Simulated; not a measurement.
## NbN: single-point calculation

The run: single-point calculation of NbN (Fm-3m, 2 atoms in the cell). Method and program: DFT, PBEsol, plane waves, PAW, no spin polarisation.

The structure derives from an entry of the Crystallography Open Database. Some settings of this run were made unusual or wrong on purpose.

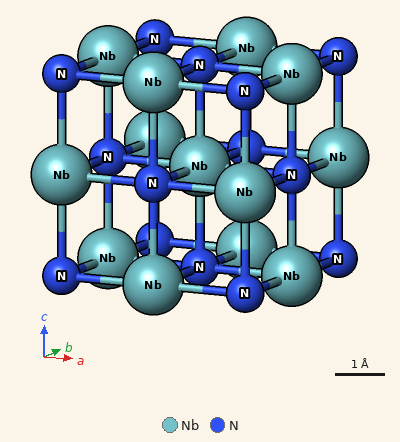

Fig. 1: The structure as given in the input (ball-and-stick view of the cell 4 times as large as that of the calculation, set on its symmetry axes, seen at an oblique angle). Near neighbours in the crystal (not all of them lie inside the picture): Nb has 6 N at 2.14 Å; N has 6 Nb at 2.14 Å.

**The input**
```yaml
crystal:
  lattice:
    - [0.0, 2.1436969854, 2.1436969854]
    - [2.1436969854, 0.0, 2.1436969854]
    - [2.1436969854, 2.1436969854, 0.0]
  atoms:
    - { symbol: Nb, position: [0.5, 0.5, 0.5] }
    - { symbol: "N", position: [0.0, 0.0, 0.0] }
basis:
  ecutwfc: 420
kpoints:
  mp_grid: { grid: [16, 16, 16] }
hamiltonian:
  xc: pbesol
scf:
  occupations: { method: fixed }
  max_iter: 50
output:
  forces: true
  eigenvalues: true
  stress: true
```

Launch command:
```bash
dft run input.yaml --threads 1 --pin off --max-ram 3072MiB --backend cpu --events-out ev --progress --plain --runs-dir out
```

**The program's output**
```
Engine: dft, x86_64-unknown-linux-gnu
Pseudopotentials: kind: paw
Pseudopotential: Nb, paw, valence charge 13, recommended cutoff 420 eV (normal), Nb.paw
Pseudopotential: N, paw, valence charge 5, recommended cutoff 420 eV (normal), N.paw
Functional definition: PBEsol
  exchange = pbesol_x
  correlation = pbesol_c
Crystal: 2 atoms, lattice volume = 19.702 Å³
Basis set: ecut = 420 eV, 387 PW (Γ), exchange–correlation on 48×48×48 points (8 copies of the dense FFT grid, shifted against one another)
Bands: 13, of which v1, the nominal top of the filled ones, is band 9 counted from 1 (8 counted from 0)
Symmetry: 48 space group operations
Space group: Fm-3m (ITA 225), of the structure as read, at distance tolerance 2.7e-5 Å
k-points: 145 of 4096
Non-local potential: Nb, projectors of the file, l = 0: 3, l = 1: 2, l = 2: 2, l = 3: 1
Non-local potential: N, projectors of the file, l = 0: 2, l = 1: 2, l = 2: 1
PAW form: soft (Blöchl's): semilocal exchange-correlation on the pseudo side does not see the compensation charge
PAW frozen core: Nb, regenerated for the run's functional, and the local potential with it (the file was generated under x = pbe(κ = 0.804, μ = 0.2195149727645171), c = pbe(β = 0.06672455060314922))
PAW frozen core: N, regenerated for the run's functional, and the local potential with it (the file was generated under x = pbe(κ = 0.804, μ = 0.2195149727645171), c = pbe(β = 0.06672455060314922))
PAW one-centre angular grid: Nb, 590 points (default); XC on 64 Gauss nodes
PAW one-centre angular grid: N, 110 points (default); XC on 64 Gauss nodes
Initial density: superposition of atomic densities (neutral atoms: chi_scale 0, normalization atom), corrected by the library's trained network
Initial wavefunctions: pseudopotential atomic-orbital guess
Functional: x = pbesol(κ = 0.804, μ = 0.12345679012345678), c = pbesol(β = 0.046)
SCF iter   1: F=—  HF=-4875.768551 eV  |F-HF|=—  |Δ(HF+E_count)|=         —  Δρ=1.36e-2  dr2=3.82e-2  ethr=1.77e-3  ⟨swp⟩=4.0  Hψ=9146  notcnv=0  defer=245
preconditioner: auto → none  [insulator: Δε(μ)=0.000 eV  Ē_g=10.140 eV  n_scr=8 (ndim 8)  ℏωp=26.5 eV  f_vac=0.000  ε∞_Penn≈7.8]
SCF iter   2: F=—  HF=-4875.766207 eV  |F-HF|=—  |Δ(HF+E_count)|=   2.34e-3  Δρ=1.23e-2  dr2=3.11e-2  ethr=2.12e-4  ⟨swp⟩=2.1  Hψ=3935  notcnv=0  defer=280
SCF iter   3: F=—  HF=-4875.759151 eV  |F-HF|=—  |Δ(HF+E_count)|=   7.06e-3  Δρ=1.85e-3  dr2=3.90e-4  ethr=1.73e-4  ⟨swp⟩=2.1  Hψ=2780  notcnv=0  defer=280
SCF iter   4: F=—  HF=-4875.759070 eV  |F-HF|=—  |Δ(HF+E_count)|=   8.14e-5  Δρ=4.63e-4  dr2=1.34e-5  ethr=2.17e-6  ⟨swp⟩=2.0  Hψ=2869  notcnv=0  defer=279
SCF iter   5: F=—  HF=-4875.759071 eV  |F-HF|=—  |Δ(HF+E_count)|=   1.23e-6  Δρ=3.99e-5  dr2=9.37e-8  ethr=7.46e-8  ⟨swp⟩=1.0  Hψ=1923  notcnv=0  defer=2
SCF iter   6: F=-4875.759071 eV  HF=-4875.759071 eV  |F-HF|=2.39e-9  |Δ(HF+E_count)|=   7.24e-8  Δρ=9.60e-6  dr2=4.72e-9  ethr=5.21e-10  ⟨swp⟩=4.6  Hψ=9502  notcnv=0
WARN: a fill by count may have filled part of one level: at k-index 3 the highest filled band, 21.013472 eV, and the lowest empty band, 21.013472 eV, stand 1.421e-14 eV apart, within the solve's uncertainty, 3.162e-4 eV. If they are one level, whatever splits it, however little, can move the result. A smearing (`scf.occupations.method` with a `width`) well over the split that the run's distortions make, where the deck can take one, can fill the level evenly. On an open shell (a free atom, a radical) an even fill, a smearing's or one that the run's symmetry operations hold, can lie tenths of an eV above a state that splits the level, and an energy difference taken against it is then off by as much. To look for that state on an open shell, re-run with `crystal.symmetry.detect: false`, without `crystal.symmetry.time_reversal: true` (on a non-collinear deck from a starting moment too), where the deck allows it, and compare the energies; that run can end on one of several states, or fail to converge. If the gap is true, a tighter SCF threshold (`scf.convergence.dr2_threshold`, or `saddle.dr2_threshold`, `phonons.dr2_threshold` by `fd` or `hamiltonian.hubbard.lr.dr2_threshold` where that key governs the SCF) lowers that uncertainty; where it stays it is the eigensolver's: a larger `scf.n_extra_bands` or, on support functions, `scf.eigensolver.kind: davidson` lowers it. See `scf.occupations.method`, Limitations, in the input reference
SCF 1 converged in 6 iterations: F = -4875.759071 eV  dr2 = 4.72e-9
  greatest PAW one-centre occupation: 0.998 electrons in one spin orbital (limit 2), on the Nb atom at site 0 (counted from 0), in its partial waves of l = 0
SCF converged after 6 iterations
Free energy (F): -4875.759071 eV
Harris-Foulkes:  -4875.759071 eV  (|F-HF|=2.39e-9)
Internal energy: -4875.759071 eV  (E = F + TS)
E sigma→0 (E₀):  -4875.759071 eV
Fermi energy:    23.909353 eV
--- Per-component energies (eV) ---
  E_band       = 16.980967
  E_kinetic    = 535.037701
  E_local      = -672.683351  (includes V_loc(G=0)·N_el)
  E_nonlocal   = 166.321794
  E_hartree    = 204.698325
  E_xc         = -237.516655
  E_vxc        = -293.229370  (∫ρ·V_xc dr)
  E_paw        = -3140.259186  (= ΣΔE_a)
  E_vpaw       = -127.862908  (= ΣTr[D̂ρ^β])
  E_aug_tail   = 0.000105  (compensation charges beyond the density's cutoff)
  E_ewald      = -1731.574611
  E_core_change = 0.216808  (= ΣΔE_core)
  E_smearing   = -0.000000  (= −TS)
  E_closure    = -0.000000  (closes the sum)
  Σ components = -4875.759071   (vs F -4875.759071, Δ=0.00e0)
--- Forces (eV/Å), atoms counted from 1 ---
  atom   1  Nb     0.00000000     0.00000000     0.00000000
  atom   2  N     -0.00000000     0.00000000    -0.00000000
  max |Σ_I F_I| component: 3.96e-29 eV/Å
--- Stress (GPa, compression-positive) ---
       28.950859      -0.000000       0.000000
       -0.000000      28.950859       0.000000
       -0.000000      -0.000000      28.950859
  P = ⅓ Tr σ = 28.9509 GPa (289.509 kbar)
--- Band table (eV; the first three rows and the last of 145) ---
  k-point 0: bands = ["-34.0064", "-9.6178", "-9.6178", "-9.6178", "4.1335", "18.6178", "18.6178", "18.6178", "19.9694", "19.9694", "19.9694", "22.0387", "22.0387"]
  k-point 1: bands = ["-33.9992", "-9.6772", "-9.6222", "-9.6222", "4.2355", "18.1092", "18.2130", "18.2130", "20.1353", "20.1353", "20.2590", "22.4888", "22.4888"]
  k-point 2: bands = ["-33.9787", "-9.8430", "-9.6348", "-9.6348", "4.5266", "17.1233", "17.4264", "17.4264", "20.4974", "20.4974", "20.6909", "23.5337", "23.5337"]
  k-point 144: bands = ["-33.7504", "-10.4205", "-10.4205", "-10.1240", "5.5498", "15.0227", "15.9082", "15.9082", "22.0667", "22.0667", "25.4278", "26.2688", "27.3105"]
```

**Outcome**

```csv
quantity,value
outcome,converged
space group (tolerance 0.01 Å),Fm-3m (225)
electrons treated,18
free energy,−4875.7591 eV
Fermi energy,23.909 eV
gap on the k-point mesh,none (metallic)
pressure,28.95 GPa
largest force (length of the vector),under 0.001 eV/Å
hardware,"1 thread of AMD EPYC (Zen 5), 176 GiB of memory available, shared host"
wall time,1.2 s
peak memory,0.33 GiB
```

**What went wrong**

A setting was made wrong on purpose: fixed occupations whatever the gap (`scf.occupations`). Fixed occupations are valid only where a gap stays open. The program still converged; that alone doesn't make its numbers results for the intended system. Results are sensitive to the k-point mesh. Notes on the run: filled and empty bands overlap.
